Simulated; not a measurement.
Single-point calculation of Al3Ni2 (part 2 of 2)

Continued. System: Al3Ni2 (slab, 15 atoms in the cell). Method: DFT PBEsol, scalar-relativistic, plane waves, PAW, no spin polarisation; cutoff 420 eV, 9×9×1 k-mesh, Gaussian smearing of 0.1 eV. The structure derives from a Materials Project entry. It belongs to a series of runs on one base structure; here: (0 0 1) slab cut from the bulk.

Geometry of the input (Å; fractional positions):
```
4.0031  0.0000  0.0000
-2.0016  3.4668  0.0000
0.0000  0.0000  28.1421
Al 0.3333  0.6667  0.2665
Ni 0.6667  0.3333  0.3022
Al 0.0000  0.0000  0.3273
Ni 0.3333  0.6667  0.3525
Al 0.6667  0.3333  0.3881
Al 0.3333  0.6667  0.4392
Ni 0.6667  0.3333  0.4749
Al 0.0000  0.0000  0.5000
Ni 0.3333  0.6667  0.5251
Al 0.6667  0.3333  0.5608
Al 0.3333  0.6667  0.6119
Ni 0.6667  0.3333  0.6475
Al 0.0000  0.0000  0.6727
Ni 0.3333  0.6667  0.6978
Al 0.6667  0.3333  0.7335
```

### Output, continued
```
--- Forces (eV/Å), atoms counted from 1 ---
  atom   1  Al     0.00000000     0.00000000     0.41439824
  atom   2  Ni    -0.00000000     0.00000000    -0.39676501
  atom   3  Al    -0.00000000    -0.00000000    -0.17888752
  atom   4  Ni     0.00000000     0.00000000     0.31795100
  atom   5  Al     0.00000000     0.00000000    -0.18756429
  atom   6  Al    -0.00000000    -0.00000000    -0.07867036
  atom   7  Ni    -0.00000000    -0.00000000     0.08292044
  atom   8  Al    -0.00000000    -0.00000000    -0.00000035
  atom   9  Ni     0.00000000     0.00000000    -0.08292207
  atom  10  Al     0.00000000     0.00000000     0.07866991
  atom  11  Al    -0.00000000    -0.00000000     0.18756467
  atom  12  Ni    -0.00000000    -0.00000000    -0.31795088
  atom  13  Al     0.00000000     0.00000000     0.17888759
  atom  14  Ni     0.00000000    -0.00000000     0.39676519
  atom  15  Al    -0.00000000    -0.00000000    -0.41439738
  max |Σ_I F_I| component: 8.18e-7 eV/Å
--- Stress (GPa, compression-positive) ---
       -1.769471      -0.000000      -0.000000
       -0.000000      -1.769471       0.000000
       -0.000000       0.000000      -0.244561
  P = ⅓ Tr σ = -1.2612 GPa (-12.612 kbar)
--- Band table (eV; the first three rows and the last of 12) ---
  k-point 0: bands = ["-99.2919", "-99.2865", "-99.2080", "-99.2080", "-99.1120", "-99.1120", "-59.8624", "-59.8477", "-59.8426", "-59.8426", "-59.8210", "-59.8210", "-59.7801", "-59.7801", "-59.7499", "-59.7499", "-59.7499", "-59.7499", "-59.6753", "-59.6753", "-59.6753", "-59.6753", "-59.6307", "-59.6307", "-6.6206", "-6.1623", "-5.6893", "-4.0951", "-2.9566", "-1.8068", "-0.4617", "0.0601", "0.1447", "0.1447", "0.2737", "0.2737", "0.2829", "0.2829", "0.7174", "0.7174", "0.8506", "0.8506", "0.8603", "0.8603", "1.1362", "1.1395", "1.7564", "1.7564", "1.8253", "1.9229", "1.9229", "1.9560", "2.0786", "2.0786", "2.1390", "2.1390", "2.3010", "2.3010", "2.3082", "2.3082", "2.5936", "3.3952", "4.8366", "5.2503", "5.2503", "5.7783", "5.7783", "6.4596", "6.5546", "6.5546", "7.0096", "7.0096", "7.2941", "7.3423", "7.3423", "7.3559", "7.3559", "8.0917", "8.2456", "8.2546", "8.2546", "8.2852", "8.3808"]
  k-point 1: bands = ["-99.2917", "-99.2867", "-99.2079", "-99.2079", "-99.1120", "-99.1120", "-59.8624", "-59.8500", "-59.8429", "-59.8402", "-59.8211", "-59.8207", "-59.7803", "-59.7803", "-59.7500", "-59.7500", "-59.7499", "-59.7499", "-59.6753", "-59.6753", "-59.6752", "-59.6752", "-59.6306", "-59.6306", "-6.4662", "-6.0083", "-5.5344", "-3.9564", "-2.8270", "-1.6971", "-0.4599", "-0.0216", "0.0471", "0.2012", "0.2012", "0.2393", "0.3337", "0.3442", "0.6694", "0.7431", "0.7587", "0.7627", "0.8787", "0.8919", "1.2278", "1.2336", "1.6650", "1.7275", "1.7387", "1.8862", "1.9011", "1.9871", "2.0603", "2.0657", "2.0900", "2.1234", "2.2030", "2.2357", "2.2776", "2.2911", "2.6530", "3.4152", "4.2963", "4.5372", "4.6783", "5.0033", "5.1806", "5.2411", "5.7568", "6.1869", "6.4293", "6.7568", "6.9784", "7.0729", "7.4103", "7.6053", "7.7411", "7.7659", "8.0546", "8.1021", "8.5155", "8.5340", "8.7202"]
  k-point 2: bands = ["-99.2913", "-99.2871", "-99.2079", "-99.2079", "-99.1121", "-99.1121", "-59.8623", "-59.8535", "-59.8435", "-59.8367", "-59.8215", "-59.8201", "-59.7805", "-59.7805", "-59.7502", "-59.7502", "-59.7500", "-59.7500", "-59.6754", "-59.6754", "-59.6750", "-59.6750", "-59.6304", "-59.6304", "-6.0070", "-5.5508", "-5.0749", "-3.5466", "-2.4510", "-1.4051", "-0.6711", "-0.3828", "-0.2861", "-0.0811", "0.1805", "0.3640", "0.5014", "0.5056", "0.5193", "0.5610", "0.6076", "0.8121", "0.9540", "0.9804", "1.2369", "1.2974", "1.5280", "1.6354", "1.6663", "1.7882", "1.8257", "1.9926", "2.0011", "2.0044", "2.0428", "2.0636", "2.1145", "2.1311", "2.2164", "2.2556", "2.6791", "2.9784", "3.2646", "3.6108", "3.7188", "3.8044", "4.2889", "4.3462", "4.7493", "5.2787", "5.5711", "6.3365", "6.4151", "6.5847", "6.9985", "7.1477", "7.2994", "7.4990", "7.7316", "8.1933", "8.5822", "8.6601", "8.7129"]
  k-point 11: bands = ["-99.2892", "-99.2892", "-99.2079", "-99.2079", "-99.1121", "-99.1121", "-59.8602", "-59.8602", "-59.8461", "-59.8268", "-59.8268", "-59.8180", "-59.7811", "-59.7811", "-59.7512", "-59.7512", "-59.7497", "-59.7497", "-59.6757", "-59.6757", "-59.6745", "-59.6745", "-59.6298", "-59.6298", "-2.8835", "-2.8835", "-2.4730", "-2.4309", "-2.4309", "-2.2147", "-2.0439", "-1.8931", "-1.8931", "-0.7979", "-0.7979", "-0.3300", "-0.0134", "-0.0134", "0.2360", "0.4092", "0.4092", "1.0569", "1.1314", "1.1905", "1.1905", "1.2422", "1.2746", "1.3807", "1.3807", "1.5894", "1.8626", "1.9079", "1.9652", "1.9652", "1.9838", "1.9838", "1.9896", "2.0238", "2.0613", "2.0613", "2.0669", "2.0669", "2.1256", "2.5015", "2.5015", "2.6861", "2.6861", "3.5430", "3.5430", "3.8414", "4.2595", "4.6702", "4.6702", "4.7727", "6.8704", "7.2140", "7.2140", "7.8511", "8.8233", "8.8233", "8.9584", "9.5923", "10.2412"]
```

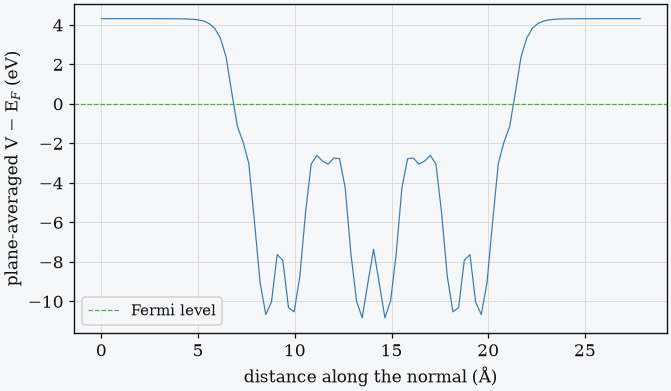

Fig. 1: Plane average of the electrostatic potential energy of an electron across the cell, from the Fermi level. The vacuum level lies 4.31 eV above the Fermi level.

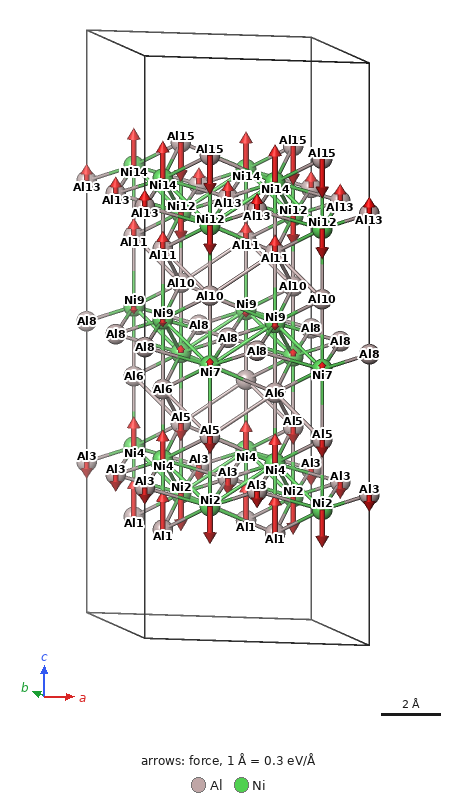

Fig. 2: Forces on the atoms as red arrows (ball-and-stick view of the 2 × 2 repeat of the cell, with the vacuum cut short, seen slightly off an axis; atoms are numbered from 1 in the order of the input). The largest act on Al1, Al15 (0.41 eV/Å); Ni2, Ni14 (0.40 eV/Å); Ni4, Ni12 (0.32 eV/Å); Al5, Al11 (0.19 eV/Å), among others. The geometry is not a stationary point of this energy.

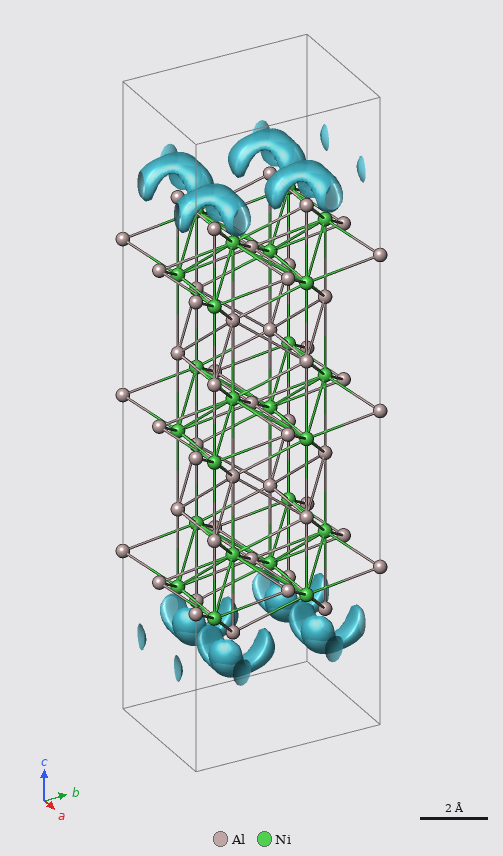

Fig. 3: Isosurface of the electron localisation function at 0.75 (cyan), seen slightly off an axis. Only the valence region is drawn (cores and ρ < 0.01 e/Å³ removed). Sticks mark near contacts. Along the contacts the grid gives the following. Al–Ni (2.42 Å): the ELF is about 0.40 at the midpoint, which marks nearly free electrons, as in a simple metal. Ni–Ni (2.71 Å): the ELF is about 0.30 at the midpoint; no localised pair between them. The plotted fields are those of the smooth pseudo-waves, so they aren't physical inside the PAW spheres.

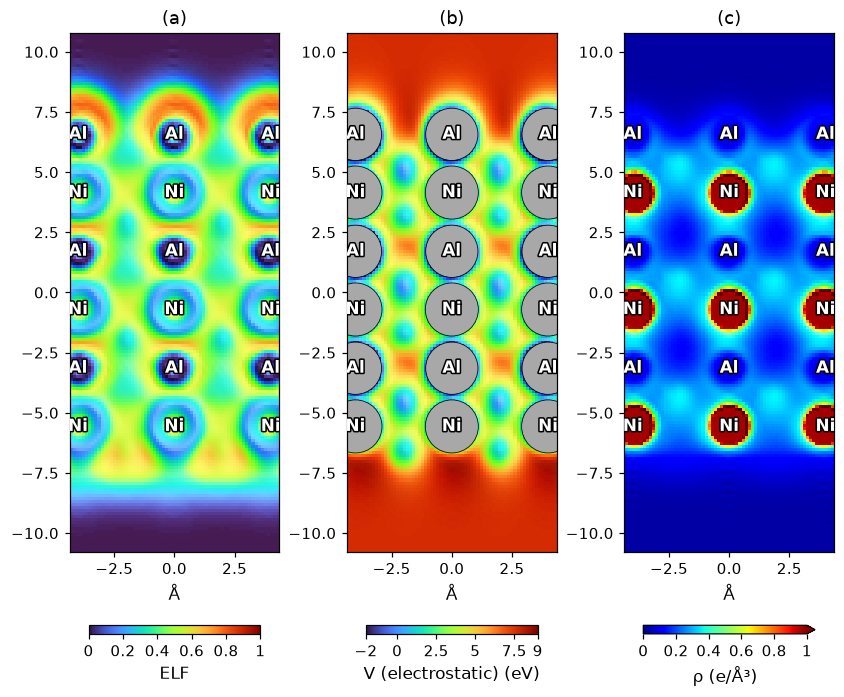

Fig. 4: (a) electron localisation function; (b) electrostatic potential (local pseudopotential plus Hartree) felt by an electron; (c) valence charge density (pseudo) on the (100) plane of the calculation cell, a cut from vacuum to vacuum. Grey discs, where drawn, cover atomic cores. Atoms in the plane: Ni and Al. Al–Ni (2.42 Å): ρ is about 0.35 e/Å³ halfway; the ELF is about 0.40 at the midpoint (nearly free electrons, as in a simple metal). The density dies away to nearly zero in the vacuum. The strong features right at Ni lie inside the PAW spheres (semicore, d or f shells) and say nothing about bonding.

The PBEsol single point behind this (15 atoms in its input) needed 72 s on 2 threads of AMD EPYC (Zen 3), with a peak memory of 0.86 GiB. The command was `dft run input.yaml --threads 2 --pin off --max-ram 5120MiB --backend cpu --events-out ev --progress --plain --runs-dir out`. The host was shared, so the time is rough. The program was a development build.
